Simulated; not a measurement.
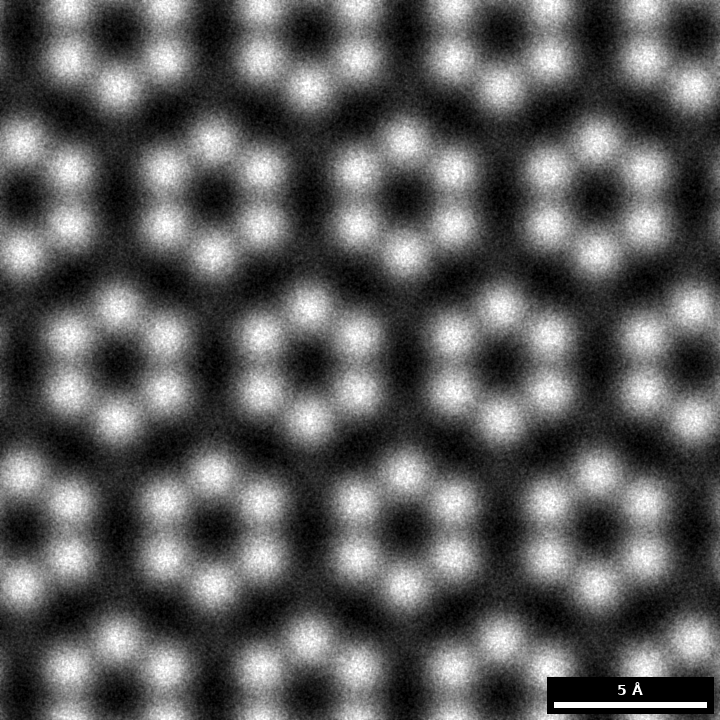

Z-contrast image of a crystal. The image is simulated as a sum over atoms of Z^1.7, blurred by a 1.28 Å probe (no channelling). The display is stretched by a gamma of 0.8; percentages refer to the linear signal. Shot noise was added.

Question: Measure the repeat of the pattern.

Answer: The pattern repeats on a hexagonal net with a repeat of 6.3 Å.

Question: Which plane group does this projection have?

Answer: p6mm: sixfold points with mirror lines through them.

The crystal is MgCd3 (P6_3/mmc, No. 194) seen along [001]. Structure used: coordinates from a relaxation with DFT PBE, scalar-relativistic, plane waves, PAW.

Time and hardware: the PBE cell relaxation behind this (8 atoms in its input) took 3.9 min of wall time on one thread of AMD EPYC (Zen 3), with a peak memory of 0.68 GiB. The host was shared with other jobs. The program was a development build.
